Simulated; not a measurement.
# Geometry relaxation of HfTe2 (part 1 of 2)

- system: HfTe2 (P-3m1, 3 atoms in the cell)
- method: DFT LDA+D3(BJ), scalar-relativistic, plane waves, PAW, PAW set soft_1, no spin polarisation

The structure derives from a Materials Project entry.

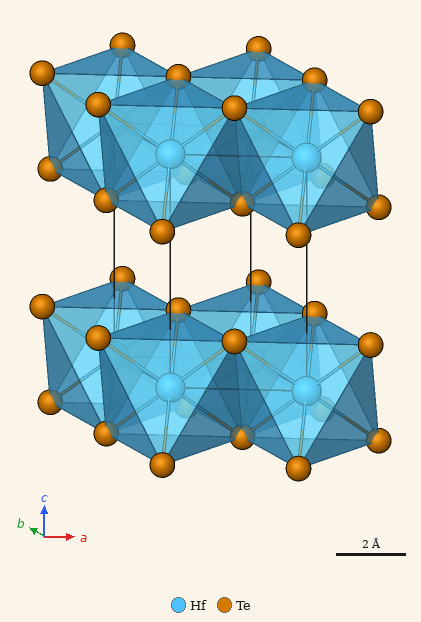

**Figure 1.** The structure as given in the input (polyhedral view of the cell of the calculation, seen at an oblique angle; polyhedra are completed across the faces of the cell).

## The input
```yaml
crystal:
  lattice:
    - [3.9924001523, 0.0, 0.0]
    - [-1.9962000762, 3.457519954, 0.0]
    - [0.0, 0.0, 7.03236271]
  atoms:
    - { symbol: Hf, position: [0.0, 0.0, 0.0] }
    - { symbol: Te, position: [0.33333333, 0.66666667, 0.24730065] }
    - { symbol: Te, position: [0.66666667, 0.33333333, 0.75269935] }
basis:
  ecutwfc: 420
kpoints:
  mp_grid: { grid: [12, 12, 6] }
hamiltonian:
  xc: lda
  pseudopotentials: { kind: paw, paw: { folder: soft_1 } }
  dispersion: d3bj
scf:
  occupations: { method: gaussian, width: 0.1 }
output:
  forces: true
  stress: true
  eigenvalues: true
  write_density: true
  write_potential: true
  elf: true
  volumetric_format: npy
relax:
  adjacent_minimum: "off"
  f_tol: 0.005
  max_steps: 80
  cell: { stress_tol: 0.05 }
```

Command:
```bash
dft run input.yaml --threads 4 --pin off --max-ram 8192MiB --backend cpu --events-out ev --progress --plain --runs-dir out
```

## The program's output
```
Warning: [file] the record states the generating functional pbe (its physics header spells it `PBE`), which answers neither for hamiltonian.xc's functional nor for the lda family's — results may be inconsistent (PPs are generated against a specific XC)
Warning: [file] the record states the generating functional pbe (its physics header spells it `PBE`), which answers neither for hamiltonian.xc's functional nor for the lda family's — results may be inconsistent (PPs are generated against a specific XC)
Warning: the engine holds no damping parameters fitted to this dispersion correction and functional, so the run takes those fitted to pbe (hamiltonian.dispersion, under Limitations)
Engine: dft, aarch64-unknown-linux-gnu
Pseudopotentials: kind: paw
Pseudopotential: Hf, paw, valence charge 26, recommended cutoff 420 eV (normal), [file]
Pseudopotential: Te, paw, valence charge 16, recommended cutoff 420 eV (normal), [file]
Functional definition: SPW92
  exchange = slater_x
  correlation = pw_c
Crystal: 3 atoms, lattice volume = 97.073 Å³
Basis set: ecut = 420 eV, 1943 PW (Γ)
Bands: 35, of which v1, the nominal top of the filled ones, is band 29 counted from 1 (28 counted from 0)
Symmetry: 12 space group operations
Space group: P-3m1 (ITA 164), of the structure as read, at distance tolerance 4.6e-5 Å
k-points: 100 of 864
Non-local potential: Hf, projectors of the file, l = 0: 3, l = 1: 2, l = 2: 2, l = 3: 3
Non-local potential: Te, projectors of the file, l = 0: 2, l = 1: 2, l = 2: 2, l = 3: 1
PAW form: soft (Blöchl's): semilocal exchange-correlation on the pseudo side does not see the compensation charge
PAW frozen core: Hf, regenerated for the run's functional, and the local potential with it (the file was generated under x = pbe(κ = 0.804, μ = 0.2195149727645171), c = pbe(β = 0.06672455060314922))
PAW frozen core: Te, regenerated for the run's functional, and the local potential with it (the file was generated under x = pbe(κ = 0.804, μ = 0.2195149727645171), c = pbe(β = 0.06672455060314922))
PAW one-centre angular grid: Hf, 590 points (default); XC on 64 Gauss nodes
PAW one-centre angular grid: Te, 590 points (default); XC on 64 Gauss nodes
Initial density: superposition of atomic densities (chi_scale 0.1, normalization cell, long waves kept (reshape's long-wave potential 0.12 eV rms))
Initial wavefunctions: pseudopotential atomic-orbital guess
Functional: x = slater, c = lda
SCF iter   1: F=—  HF=-29140.024704 eV  |F-HF|=—  |Δ(HF+E_count)|=         —  Δρ=9.13e-2  dr2=3.57e1  ethr=3.10e-3  ⟨swp⟩=6.1  Hψ=13615  notcnv=0
preconditioner: auto → LDOS  [metal: Δε(μ)=0.017 eV  Ē_g=12.797 eV  σ=0.100 eV  W_gap=0.09  n_scr=22 (ndim 8)  ℏωp=20.6 eV  f_vac=0.075  D(μ)=3.08/eV (n_scr^D=22)  β→1.0]
SCF iter   2: F=—  HF=-29136.127174 eV  |F-HF|=—  |Δ(HF+E_count)|=    3.90e0  Δρ=4.22e-2  dr2=1.94e0  ethr=3.10e-3  ⟨swp⟩=4.6  Hψ=8708  notcnv=0  defer=110
preconditioner: auto → Kerker (q_TF=auto, 2.504 Å⁻¹)  [metal: Δε(μ)=0.053 eV  Ē_g=10.721 eV  σ=0.100 eV  W_gap=0.28  n_scr=22 (ndim 8)  ℏωp=20.6 eV  f_vac=0.092  D(μ)=0.39/eV (n_scr^D=0)  β→0.5]
SCF iter   3: F=—  HF=-29135.602012 eV  |F-HF|=—  |Δ(HF+E_count)|=   5.25e-1  Δρ=1.19e-2  dr2=1.69e-1  ethr=3.10e-3  ⟨swp⟩=3.1  Hψ=7378  notcnv=0  defer=110
SCF iter   4: F=—  HF=-29135.566719 eV  |F-HF|=—  |Δ(HF+E_count)|=   3.53e-2  Δρ=7.17e-3  dr2=7.46e-2  ethr=2.92e-4  ⟨swp⟩=2.0  Hψ=6839  notcnv=0  defer=114
SCF iter   5: F=—  HF=-29135.544578 eV  |F-HF|=—  |Δ(HF+E_count)|=   2.21e-2  Δρ=2.42e-3  dr2=3.21e-2  ethr=1.29e-4  ⟨swp⟩=2.3  Hψ=5543  notcnv=0  defer=114
SCF iter   6: F=—  HF=-29135.537864 eV  |F-HF|=—  |Δ(HF+E_count)|=   6.71e-3  Δρ=1.02e-3  dr2=3.53e-3  ethr=5.54e-5  ⟨swp⟩=2.0  Hψ=4813  notcnv=0  defer=114
SCF iter   7: F=—  HF=-29135.537604 eV  |F-HF|=—  |Δ(HF+E_count)|=   2.60e-4  Δρ=4.03e-4  dr2=2.62e-4  ethr=6.09e-6  ⟨swp⟩=2.0  Hψ=4258  notcnv=0  defer=114
SCF iter   8: F=—  HF=-29135.537606 eV  |F-HF|=—  |Δ(HF+E_count)|=   1.89e-6  Δρ=9.92e-5  dr2=1.21e-5  ethr=4.51e-7  ⟨swp⟩=2.0  Hψ=4877  notcnv=0  defer=114
SCF iter   9: F=—  HF=-29135.537611 eV  |F-HF|=—  |Δ(HF+E_count)|=   4.89e-6  Δρ=4.56e-5  dr2=4.91e-6  ethr=2.09e-8  ⟨swp⟩=2.0  Hψ=6417  notcnv=0  defer=115
SCF iter  10: F=—  HF=-29135.537611 eV  |F-HF|=—  |Δ(HF+E_count)|=   9.62e-8  Δρ=1.92e-5  dr2=1.01e-6  ethr=8.47e-9  ⟨swp⟩=2.0  Hψ=4886  notcnv=0  defer=114
SCF iter  11: F=—  HF=-29135.537611 eV  |F-HF|=—  |Δ(HF+E_count)|=   5.50e-8  Δρ=8.16e-6  dr2=1.63e-7  ethr=1.74e-9  ⟨swp⟩=2.9  Hψ=6426  notcnv=0  defer=114
SCF iter  12: F=-29135.537611 eV  HF=-29135.537611 eV  |F-HF|=9.26e-9  |Δ(HF+E_count)|=   4.47e-8  Δρ=2.49e-6  dr2=1.16e-8  ethr=1.72e-10  ⟨swp⟩=18.1  Hψ=28047  notcnv=0
SCF 1 converged in 12 iterations: F = -29135.537611 eV  dr2 = 1.16e-8
  greatest PAW one-centre occupation: 0.999 electrons in one spin orbital (limit 2), on the Te atom at site 2 (counted from 0), in its partial waves of l = 2
relax step   1: F+E_penalty+E_count = -29135.53761101 eV  Δ(F+E_penalty+E_count) = +0.000e0 eV  max|allowed force component| = 2.096e-1 eV/Å  Δτ_max = 0.0000 Å  P = -5.707 GPa  Ω = 97.073 Å³  (12 SCF iters, dr2 threshold 1.00e-7 eV, accepted)
Crystal: 3 atoms, lattice volume = 84.455 Å³
Basis set: ecut = 420 eV, 1643 PW (Γ)
Initial density: handed on by an earlier stage of this run
Initial wavefunctions: those handed on with the density
iter 1 solved again at ethr=2.92e-3 eV; its pass at ethr=3.10e-3 eV (dr2=1.69e0 eV) is discarded
SCF iter   1: F=—  HF=-29136.097518 eV  |F-HF|=—  |Δ(HF+E_count)|=         —  Δρ=1.94e-2  dr2=1.71e0  ethr=2.92e-3  ⟨swp⟩=1.0  Hψ=17537  notcnv=0
preconditioner: auto → LDOS  [metal: Δε(μ)=0.018 eV  Ē_g=11.798 eV  σ=0.100 eV  W_gap=0.10  n_scr=22 (ndim 8)  ℏωp=22.1 eV  f_vac=0.032  D(μ)=0.70/eV (n_scr^D=2)  β→1.0]
SCF iter   2: F=—  HF=-29136.480456 eV  |F-HF|=—  |Δ(HF+E_count)|=   3.83e-1  Δρ=2.79e-2  dr2=3.81e0  ethr=2.92e-3  ⟨swp⟩=4.1  Hψ=8195  notcnv=0  defer=19
SCF iter   3: F=—  HF=-29135.926576 eV  |F-HF|=—  |Δ(HF+E_count)|=   5.54e-1  Δρ=1.14e-2  dr2=6.03e-1  ethr=2.92e-3  ⟨swp⟩=2.9  Hψ=4901  notcnv=0  defer=116
SCF iter   4: F=—  HF=-29135.830509 eV  |F-HF|=—  |Δ(HF+E_count)|=   9.61e-2  Δρ=7.86e-4  dr2=4.23e-4  ethr=1.04e-3  ⟨swp⟩=2.9  Hψ=4643  notcnv=0  defer=117
SCF iter   5: F=—  HF=-29135.830869 eV  |F-HF|=—  |Δ(HF+E_count)|=   3.60e-4  Δρ=3.03e-4  dr2=1.20e-4  ethr=7.29e-7  ⟨swp⟩=2.5  Hψ=6546  notcnv=0  defer=115
SCF iter   6: F=—  HF=-29135.830842 eV  |F-HF|=—  |Δ(HF+E_count)|=   2.70e-5  Δρ=9.62e-5  dr2=3.25e-6  ethr=2.07e-7  ⟨swp⟩=2.0  Hψ=5817  notcnv=0  defer=112
SCF iter   7: F=—  HF=-29135.830842 eV  |F-HF|=—  |Δ(HF+E_count)|=   2.86e-7  Δρ=5.29e-5  dr2=2.28e-6  ethr=5.17e-10  ⟨swp⟩=18.4  Hψ=37533  notcnv=0
SCF iter   8: F=-29135.830841 eV  HF=-29135.830841 eV  |F-HF|=4.13e-8  |Δ(HF+E_count)|=   1.55e-6  Δρ=9.99e-6  dr2=6.18e-8  ethr=5.17e-10  ⟨swp⟩=8.6  Hψ=28528  notcnv=0
SCF 2 converged in 8 iterations: F = -29135.830841 eV  dr2 = 6.18e-8
relax step   2: F+E_penalty+E_count = -29135.83084066 eV  Δ(F+E_penalty+E_count) = -2.932e-1 eV  max|allowed force component| = 5.878e-1 eV/Å  Δτ_max = 0.0768 Å  P = -0.344 GPa  Ω = 84.455 Å³  energy of the carried Pulay correction = +3.357e-3 eV  (8 SCF iters, dr2 threshold 3.00e-7 eV, accepted)
Crystal: 3 atoms, lattice volume = 76.568 Å³
Basis set: ecut = 420 eV, 1485 PW (Γ)
iter 1 solved again at ethr=2.07e-3 eV; its pass at ethr=3.10e-3 eV (dr2=1.20e0 eV) is discarded
SCF iter   1: F=—  HF=-29136.137756 eV  |F-HF|=—  |Δ(HF+E_count)|=         —  Δρ=1.83e-2  dr2=1.22e0  ethr=2.07e-3  ⟨swp⟩=1.0  Hψ=18356  notcnv=0
preconditioner: auto → Kerker (q_TF=auto, 2.605 Å⁻¹)  [metal: Δε(μ)=0.048 eV  Ē_g=11.823 eV  σ=0.100 eV  W_gap=0.26  n_scr=22 (ndim 8)  ℏωp=23.2 eV  f_vac=0.006  D(μ)=0.93/eV (n_scr^D=2)]
SCF iter   2: F=—  HF=-29135.997197 eV  |F-HF|=—  |Δ(HF+E_count)|=   1.41e-1  Δρ=8.65e-3  dr2=3.30e-1  ethr=2.07e-3  ⟨swp⟩=2.3  Hψ=4174  notcnv=0  defer=1
SCF iter   3: F=—  HF=-29135.958449 eV  |F-HF|=—  |Δ(HF+E_count)|=   3.87e-2  Δρ=3.28e-3  dr2=2.67e-2  ethr=5.70e-4  ⟨swp⟩=2.5  Hψ=5707  notcnv=0  defer=3
SCF iter   4: F=—  HF=-29135.949101 eV  |F-HF|=—  |Δ(HF+E_count)|=   9.35e-3  Δρ=2.70e-3  dr2=1.08e-2  ethr=4.61e-5  ⟨swp⟩=2.1  Hψ=6092  notcnv=0  defer=3
SCF iter   5: F=—  HF=-29135.946375 eV  |F-HF|=—  |Δ(HF+E_count)|=   2.73e-3  Δρ=7.37e-4  dr2=2.09e-3  ethr=1.86e-5  ⟨swp⟩=2.1  Hψ=4355  notcnv=0  defer=3
SCF iter   6: F=—  HF=-29135.946038 eV  |F-HF|=—  |Δ(HF+E_count)|=   3.37e-4  Δρ=3.16e-4  dr2=2.41e-4  ethr=3.60e-6  ⟨swp⟩=2.0  Hψ=5174  notcnv=0  defer=3
SCF iter   7: F=—  HF=-29135.945977 eV  |F-HF|=—  |Δ(HF+E_count)|=   6.13e-5  Δρ=1.11e-4  dr2=1.49e-5  ethr=4.15e-7  ⟨swp⟩=2.0  Hψ=6393  notcnv=0  defer=3
SCF iter   8: F=—  HF=-29135.945976 eV  |F-HF|=—  |Δ(HF+E_count)|=   1.29e-6  Δρ=3.80e-5  dr2=1.71e-6  ethr=2.57e-8  ⟨swp⟩=2.0  Hψ=6379  notcnv=0  defer=3
SCF iter   9: F=—  HF=-29135.945976 eV  |F-HF|=—  |Δ(HF+E_count)|=   1.50e-7  Δρ=1.59e-5  dr2=3.90e-7  ethr=5.17e-10  ⟨swp⟩=12.7  Hψ=36365  notcnv=0
SCF iter  10: F=-29135.945976 eV  HF=-29135.945976 eV  |F-HF|=2.05e-8  |Δ(HF+E_count)|=   6.04e-8  Δρ=5.91e-6  dr2=3.44e-8  ethr=5.17e-10  ⟨swp⟩=10.0  Hψ=26724  notcnv=0
SCF 3 converged in 10 iterations: F = -29135.945976 eV  dr2 = 3.44e-8
  Residual-converged pass: ⟨swp⟩=1.0  Hψ=3903  notcnv=0  max |occ|·‖R‖ = 7.1e-9 eV (tolerance 1.0e-8 eV)  dr2=3.44e-8  dr2_onsite=5.86e-8  max |Δocc| = 6.0e-11
relax step   3: F+E_penalty+E_count = -29135.94597565 eV  Δ(F+E_penalty+E_count) = -1.151e-1 eV  max|allowed force component| = 2.876e-1 eV/Å  Δτ_max = 0.1949 Å  P = -0.577 GPa  Ω = 76.568 Å³  energy of the carried Pulay correction = +5.914e-3 eV  (10 SCF iters, dr2 threshold 3.00e-7 eV, accepted)
Crystal: 3 atoms, lattice volume = 76.524 Å³
Basis set: ecut = 420 eV, 1521 PW (Γ)
iter 1 solved again at ethr=8.20e-6 eV; its pass at ethr=3.10e-3 eV (dr2=4.76e-3 eV) is discarded
SCF iter   1: F=—  HF=-29135.966148 eV  |F-HF|=—  |Δ(HF+E_count)|=         —  Δρ=1.75e-3  dr2=4.73e-3  ethr=8.20e-6  ⟨swp⟩=2.0  Hψ=20892  notcnv=0
preconditioner: auto → LDOS  [metal: Δε(μ)=0.030 eV  Ē_g=11.741 eV  σ=0.100 eV  W_gap=0.17  n_scr=22 (ndim 8)  ℏωp=23.2 eV  f_vac=0.011  D(μ)=0.82/eV (n_scr^D=2)  β→1.0]
SCF iter   2: F=—  HF=-29135.966695 eV  |F-HF|=—  |Δ(HF+E_count)|=   5.47e-4  Δρ=1.40e-3  dr2=7.84e-3  ethr=8.15e-6  ⟨swp⟩=2.1  Hψ=6315  notcnv=0
SCF iter   3: F=—  HF=-29135.965395 eV  |F-HF|=—  |Δ(HF+E_count)|=   1.30e-3  Δρ=2.58e-4  dr2=1.47e-4  ethr=8.15e-6  ⟨swp⟩=2.7  Hψ=6316  notcnv=0
SCF iter   4: F=—  HF=-29135.965375 eV  |F-HF|=—  |Δ(HF+E_count)|=   2.05e-5  Δρ=6.04e-5  dr2=2.13e-6  ethr=2.53e-7  ⟨swp⟩=2.0  Hψ=6319  notcnv=0
SCF iter   5: F=-29135.965375 eV  HF=-29135.965375 eV  |F-HF|=6.94e-8  |Δ(HF+E_count)|=   1.19e-7  Δρ=1.17e-5  dr2=4.09e-8  ethr=5.17e-10  ⟨swp⟩=15.2  Hψ=41612  notcnv=0
SCF 4 converged in 5 iterations: F = -29135.965375 eV  dr2 = 4.09e-8
relax step   4: F+E_penalty+E_count = -29135.96537456 eV  Δ(F+E_penalty+E_count) = -1.940e-2 eV  max|allowed force component| = 2.882e-2 eV/Å  Δτ_max = 0.0174 Å  P = +0.590 GPa  Ω = 76.524 Å³  energy of the carried Pulay correction = +5.929e-3 eV  (5 SCF iters, dr2 threshold 3.00e-7 eV, accepted)
Crystal: 3 atoms, lattice volume = 77.762 Å³
Basis set: ecut = 420 eV, 1533 PW (Γ)
iter 1 solved again at ethr=5.50e-5 eV; its pass at ethr=3.10e-3 eV (dr2=3.19e-2 eV) is discarded
SCF iter   1: F=—  HF=-29135.971485 eV  |F-HF|=—  |Δ(HF+E_count)|=         —  Δρ=2.75e-3  dr2=3.27e-2  ethr=5.50e-5  ⟨swp⟩=1.3  Hψ=17648  notcnv=0
preconditioner: auto → LDOS  [metal: Δε(μ)=0.021 eV  Ē_g=11.698 eV  σ=0.100 eV  W_gap=0.12  n_scr=22 (ndim 8)  ℏωp=23.1 eV  f_vac=0.014  D(μ)=0.73/eV (n_scr^D=2)  β→1.0]
SCF iter   2: F=—  HF=-29135.978225 eV  |F-HF|=—  |Δ(HF+E_count)|=   6.74e-3  Δρ=4.18e-3  dr2=7.66e-2  ethr=5.50e-5  ⟨swp⟩=2.9  Hψ=7211  notcnv=0  defer=1  recentre
SCF iter   3: F=—  HF=-29135.966148 eV  |F-HF|=—  |Δ(HF+E_count)|=   1.21e-2  Δρ=3.02e-4  dr2=8.99e-5  ethr=5.50e-5  ⟨swp⟩=2.6  Hψ=6775  notcnv=0  defer=2
SCF iter   4: F=—  HF=-29135.966078 eV  |F-HF|=—  |Δ(HF+E_count)|=   6.95e-5  Δρ=1.65e-4  dr2=1.23e-5  ethr=1.55e-7  ⟨swp⟩=3.0  Hψ=8809  notcnv=0  defer=2
SCF iter   5: F=—  HF=-29135.966075 eV  |F-HF|=—  |Δ(HF+E_count)|=   3.13e-6  Δρ=5.02e-5  dr2=1.53e-6  ethr=2.13e-8  ⟨swp⟩=2.3  Hψ=6734  notcnv=0  defer=2
SCF iter   6: F=—  HF=-29135.966075 eV  |F-HF|=—  |Δ(HF+E_count)|=   3.02e-7  Δρ=1.30e-5  dr2=1.48e-7  ethr=5.17e-10  ⟨swp⟩=15.3  Hψ=41615  notcnv=0
SCF iter   7: F=-29135.966075 eV  HF=-29135.966075 eV  |F-HF|=9.01e-9  |Δ(HF+E_count)|=   1.25e-7  Δρ=5.94e-6  dr2=1.19e-8  ethr=2.56e-10  ⟨swp⟩=11.1  Hψ=30841  notcnv=0
SCF 5 converged in 7 iterations: F = -29135.966075 eV  dr2 = 1.19e-8
  Residual-converged pass: ⟨swp⟩=1.0  Hψ=3901  notcnv=0  max |occ|·‖R‖ = 7.1e-9 eV (tolerance 1.0e-8 eV)  dr2=1.19e-8  dr2_onsite=1.33e-8  max |Δocc| = 8.9e-11
relax step   5: F+E_penalty+E_count = -29135.96607487 eV  Δ(F+E_penalty+E_count) = -7.003e-4 eV  max|allowed force component| = 1.788e-2 eV/Å  Δτ_max = 0.0122 Å  P = -0.240 GPa  Ω = 77.762 Å³  energy of the carried Pulay correction = +5.499e-3 eV  (7 SCF iters, dr2 threshold 3.00e-7 eV, accepted)
Crystal: 3 atoms, lattice volume = 77.315 Å³
iter 1 solved again at ethr=5.25e-6 eV; its pass at ethr=3.10e-3 eV (dr2=3.05e-3 eV) is discarded
SCF iter   1: F=—  HF=-29135.967263 eV  |F-HF|=—  |Δ(HF+E_count)|=         —  Δρ=9.28e-4  dr2=3.36e-3  ethr=5.25e-6  ⟨swp⟩=2.1  Hψ=16776  notcnv=0
preconditioner: auto → LDOS  [metal: Δε(μ)=0.017 eV  Ē_g=11.732 eV  σ=0.100 eV  W_gap=0.09  n_scr=22 (ndim 8)  ℏωp=23.1 eV  f_vac=0.011  D(μ)=0.78/eV (n_scr^D=2)  β→1.0]
SCF iter   2: F=—  HF=-29135.967957 eV  |F-HF|=—  |Δ(HF+E_count)|=   6.93e-4  Δρ=1.37e-3  dr2=7.54e-3  ethr=5.25e-6  ⟨swp⟩=2.4  Hψ=6383  notcnv=0  recentre
SCF iter   3: F=—  HF=-29135.966721 eV  |F-HF|=—  |Δ(HF+E_count)|=   1.24e-3  Δρ=1.02e-4  dr2=1.16e-5  ethr=5.25e-6  ⟨swp⟩=2.0  Hψ=6269  notcnv=0
SCF iter   4: F=—  HF=-29135.966718 eV  |F-HF|=—  |Δ(HF+E_count)|=   2.84e-6  Δρ=5.88e-5  dr2=1.40e-6  ethr=1.99e-8  ⟨swp⟩=3.0  Hψ=8526  notcnv=0
SCF iter   5: F=-29135.966718 eV  HF=-29135.966718 eV  |F-HF|=7.39e-8  |Δ(HF+E_count)|=   2.63e-7  Δρ=2.17e-5  dr2=1.71e-7  ethr=3.84e-10  ⟨swp⟩=15.3  Hψ=39314  notcnv=0
SCF 6 converged in 5 iterations: F = -29135.966718 eV  dr2 = 1.71e-7
  Residual-converged pass: ⟨swp⟩=1.0  Hψ=3902  notcnv=0  max |occ|·‖R‖ = 7.1e-9 eV (tolerance 1.0e-8 eV)  dr2=1.71e-7  dr2_onsite=9.57e-8  max |Δocc| = 6.4e-11
relax step   6: F+E_penalty+E_count = -29135.96671763 eV  Δ(F+E_penalty+E_count) = -6.428e-4 eV  max|allowed force component| = 7.368e-3 eV/Å  Δτ_max = 0.0071 Å  P = +0.010 GPa  Ω = 77.315 Å³  energy of the carried Pulay correction = +5.653e-3 eV  (5 SCF iters, dr2 threshold 2.23e-7 eV, accepted)
Crystal: 3 atoms, lattice volume = 77.290 Å³
iter 1 solved again at ethr=5.44e-8 eV; its pass at ethr=3.10e-3 eV (dr2=3.16e-5 eV) is discarded
SCF iter   1: F=—  HF=-29135.966752 eV  |F-HF|=—  |Δ(HF+E_count)|=         —  Δρ=1.05e-4  dr2=3.36e-5  ethr=5.44e-8  ⟨swp⟩=3.1  Hψ=17824  notcnv=0
preconditioner: auto → LDOS  [metal: Δε(μ)=0.025 eV  Ē_g=11.726 eV  σ=0.100 eV  W_gap=0.14  n_scr=22 (ndim 8)  ℏωp=23.1 eV  f_vac=0.012  D(μ)=0.78/eV (n_scr^D=2)  β→1.0]
SCF iter   2: F=—  HF=-29135.966760 eV  |F-HF|=—  |Δ(HF+E_count)|=   8.65e-6  Δρ=1.21e-4  dr2=6.46e-5  ethr=5.44e-8  ⟨swp⟩=2.6  Hψ=6398  notcnv=0
SCF iter   3: F=—  HF=-29135.966750 eV  |F-HF|=—  |Δ(HF+E_count)|=   1.06e-5  Δρ=1.08e-5  dr2=1.51e-7  ethr=5.44e-8  ⟨swp⟩=2.1  Hψ=4371  notcnv=0
SCF iter   4: F=—  HF=-29135.966746 eV  |F-HF|=—  |Δ(HF+E_count)|=   4.17e-6  Δρ=5.06e-6  dr2=1.04e-8  ethr=2.12e-11  ⟨swp⟩=14.0  Hψ=39856  notcnv=0
SCF iter   5: F=-29135.966746 eV  HF=-29135.966746 eV  |F-HF|=3.35e-9  |Δ(HF+E_count)|=   1.68e-8  Δρ=2.83e-6  dr2=4.07e-9  ethr=1.79e-11  ⟨swp⟩=10.9  Hψ=27972  notcnv=0
SCF 7 converged in 5 iterations: F = -29135.966746 eV  dr2 = 4.07e-9
relax step   7: F+E_penalty+E_count = -29135.96674563 eV  Δ(F+E_penalty+E_count) = -2.799e-5 eV  max|allowed force component| = 1.914e-4 eV/Å  Δτ_max = 0.0006 Å  P = -0.002 GPa  Ω = 77.290 Å³  energy of the carried Pulay correction = +5.662e-3 eV  (5 SCF iters, dr2 threshold 1.23e-8 eV, accepted)
Initial wavefunctions: pseudopotential atomic-orbital guess (no wavefunctions were taken with the density)
iter 1 solved again at ethr=4.35e-7 eV; its pass at ethr=3.10e-3 eV (dr2=2.52e-4 eV) is discarded
SCF iter   1: F=—  HF=-29135.963189 eV  |F-HF|=—  |Δ(HF+E_count)|=         —  Δρ=2.10e-4  dr2=6.20e-6  ethr=4.35e-7  ⟨swp⟩=3.0  Hψ=23315  notcnv=0
SCF iter   2: F=—  HF=-29135.963194 eV  |F-HF|=—  |Δ(HF+E_count)|=   5.36e-6  Δρ=1.17e-4  dr2=8.14e-6  ethr=1.07e-8  ⟨swp⟩=2.8  Hψ=6700  notcnv=0
SCF iter   3: F=—  HF=-29135.963182 eV  |F-HF|=—  |Δ(HF+E_count)|=   1.25e-5  Δρ=5.03e-5  dr2=2.29e-6  ethr=1.07e-8  ⟨swp⟩=2.3  Hψ=6469  notcnv=0
SCF iter   4: F=—  HF=-29135.963184 eV  |F-HF|=—  |Δ(HF+E_count)|=   2.05e-6  Δρ=8.65e-6  dr2=1.08e-7  ethr=3.95e-9  ⟨swp⟩=2.0  Hψ=6398  notcnv=0
SCF iter   5: F=—  HF=-29135.963184 eV  |F-HF|=—  |Δ(HF+E_count)|=   4.66e-8  Δρ=2.08e-6  dr2=1.80e-9  ethr=1.86e-10  ⟨swp⟩=2.0  Hψ=6397  notcnv=0
SCF iter   6: F=—  HF=-29135.963184 eV  |F-HF|=—  |Δ(HF+E_count)|=  1.09e-11  Δρ=6.61e-7  dr2=2.10e-10  ethr=3.11e-12  ⟨swp⟩=2.0  Hψ=6299  notcnv=0
SCF iter   7: F=-29135.963184 eV  HF=-29135.963184 eV  |F-HF|=1.46e-11  |Δ(HF+E_count)|=    0.00e0  Δρ=2.81e-7  dr2=2.90e-11  ethr=1.00e-12  ⟨swp⟩=6.6  Hψ=17838  notcnv=0
SCF 8 converged in 7 iterations: F = -29135.963184 eV  dr2 = 2.90e-11
relax step   8: F+E_penalty+E_count = -29135.96318376 eV  Δ(F+E_penalty+E_count) = +3.562e-3 eV  max|allowed force component| = 8.385e-4 eV/Å  Δτ_max = 0.0000 Å  P = -0.037 GPa  Ω = 77.290 Å³  stress off target by 4.27e-2 GPa  SCF on the basis re-selected at this cell (its energy is not comparable with the rows above)  (7 SCF iters)
```

The LDA+D3(BJ) cell relaxation behind this (3 atoms in its input) took 95 s (wall time) on 4 threads of Arm Neoverse N1, with a peak memory of 0.58 GiB. The host was shared, and the program was a development build.
